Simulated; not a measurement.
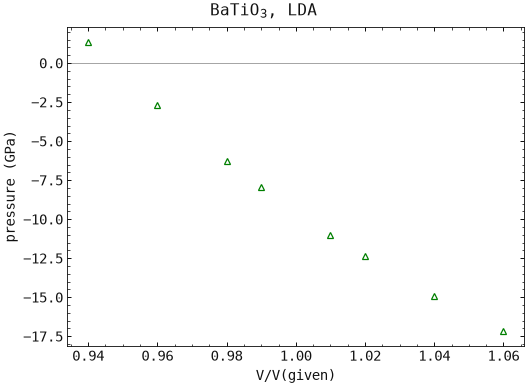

Plotted: pressure against V/V(given) for BaTiO₃, space group Pm-3m (No. 221).

Structure:
```yaml
crystal:
  lattice:
    - [4.00730, 0.00000, 0.00000]
    - [0.00000, 4.00730, 0.00000]
    - [0.00000, 0.00000, 4.00730]
  atoms:
    - { symbol: Ba, position: [0.50000, 0.50000, 0.50000] }
    - { symbol: Ti, position: [0.00000, 0.00000, 0.00000] }
    - { symbol: O, position: [0.50000, 0.00000, 0.00000] }
    - { symbol: O, position: [0.00000, 0.50000, 0.00000] }
    - { symbol: O, position: [0.00000, 0.00000, 0.50000] }
```

Computed with an electronic-structure code: periodic Kohn-Sham DFT of a crystal at fixed atoms, scaled to the stated factor times the given cell; pressure positive in compression. Level: LDA.

- method: frozen-core PAW
- relativity: scalar
- k mesh: 8×8×8
- occupations: Fermi–Dirac
- smearing width: 0.05 eV
- wave cutoff: 420 eV
- PAW set: soft_2

V(given) is 12.87 Å³/atom.

From this curve and the settings, what does the calculation give for the largest field gradient Vzz at the same points?

The largest field gradient Vzz rises from 1.764 1e21 V/m² at V/V(given) 0.94 to 2.789 1e21 V/m² at 1.06.

```json
{"V/V(given)": "0.94", "largest field gradient Vzz (1e21 V/m²)": "1.764"}
{"V/V(given)": "0.96", "largest field gradient Vzz (1e21 V/m²)": "1.949"}
{"V/V(given)": "0.98", "largest field gradient Vzz (1e21 V/m²)": "2.130"}
{"V/V(given)": "0.99", "largest field gradient Vzz (1e21 V/m²)": "2.219"}
{"V/V(given)": "1.01", "largest field gradient Vzz (1e21 V/m²)": "2.390"}
{"V/V(given)": "1.02", "largest field gradient Vzz (1e21 V/m²)": "2.473"}
{"V/V(given)": "1.04", "largest field gradient Vzz (1e21 V/m²)": "2.635"}
{"V/V(given)": "1.06", "largest field gradient Vzz (1e21 V/m²)": "2.789"}
```

Keep in mind: PAW files made with PBE; field gradient without spin-orbit coupling on heavy atoms; no spin-orbit coupling on heavy atoms.

Time and hardware: 8 timed runs behind this (inputs of 5 atoms) took 2 to 2.3 s of wall time each (median 2.1 s), on 2 threads of Intel Xeon 6975P-C (Granite Rapids). Launch command: `dft run input.yaml --threads 2 --pin off --max-ram 8192MiB --backend cpu --events-out ev --progress --plain --runs-dir out`. The hosts were shared with other jobs. The program was a development build.
